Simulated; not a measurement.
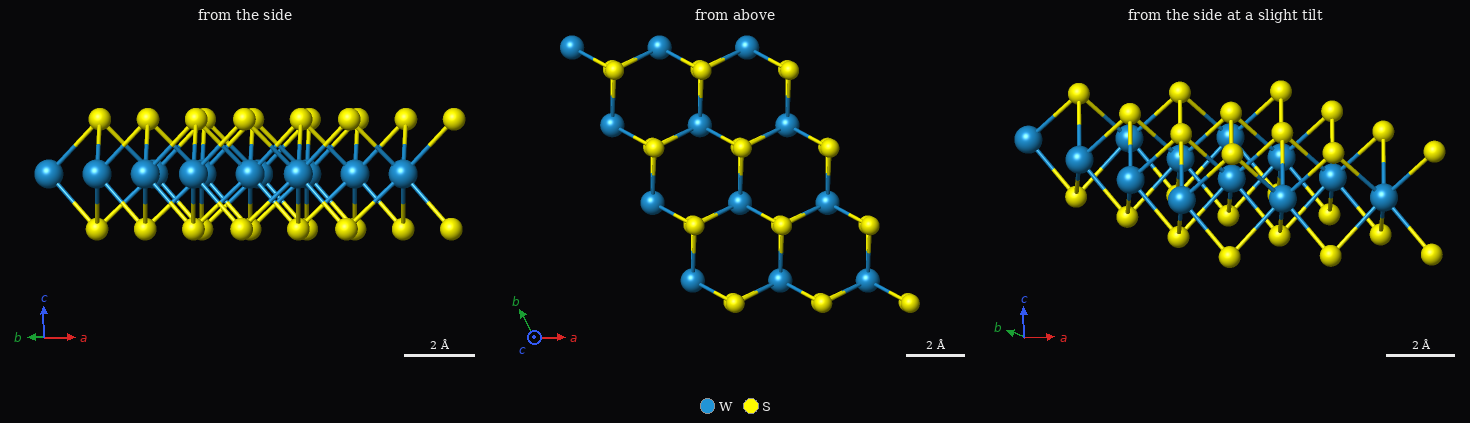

A ball-and-stick picture of a periodic sheet, seen from the side, from above and from the side at a slight tilt. The surface normal points up in side views; the vacuum is left out. 3×4 cells are drawn in the plane, with atoms at the edges repeated.

The cell holds 1 W, 2 S.

> Which atoms form the outer planes?

The top face ends in S, the bottom face in S. The two faces are alike.

> How far does the slab extend along the normal?

About 3.2 Å from the lowest to the highest atom.

> How are the atomic planes stacked?

Three planes: S / W / S.

> Describe the bonding.

About every W there are six S in a distorted trigonal prismatic arrangement at about 2.2 to 2.5 Å. The coordination shell of S holds three W in a trigonal pyramidal arrangement at about 2.2 to 2.5 Å. Not all metal-metal contacts are counted. The bonds build WS2 layers parallel to the surface.

The cell started as a structure listed in the Materials Project. The cell was then strained or its atoms displaced on purpose. A calculation with the program used it as input.

At this level of theory the run's own cell isn't at rest (compressed, at 5 GPa and force components up to 3.5 eV/Å), so its distances can differ from those at equilibrium, the more so the softer the solid.

Cost: the r2SCAN single point behind this (3 atoms in its input) took 18 s (wall time) on 2 threads of Intel Xeon 6975P-C (Granite Rapids), with a peak memory of 0.89 GiB. Command: `dft run input.yaml --threads 2 --pin off --max-ram 5120MiB --backend cpu --events-out ev --progress --plain --runs-dir out`. The host was shared with other jobs. The program was a development build.
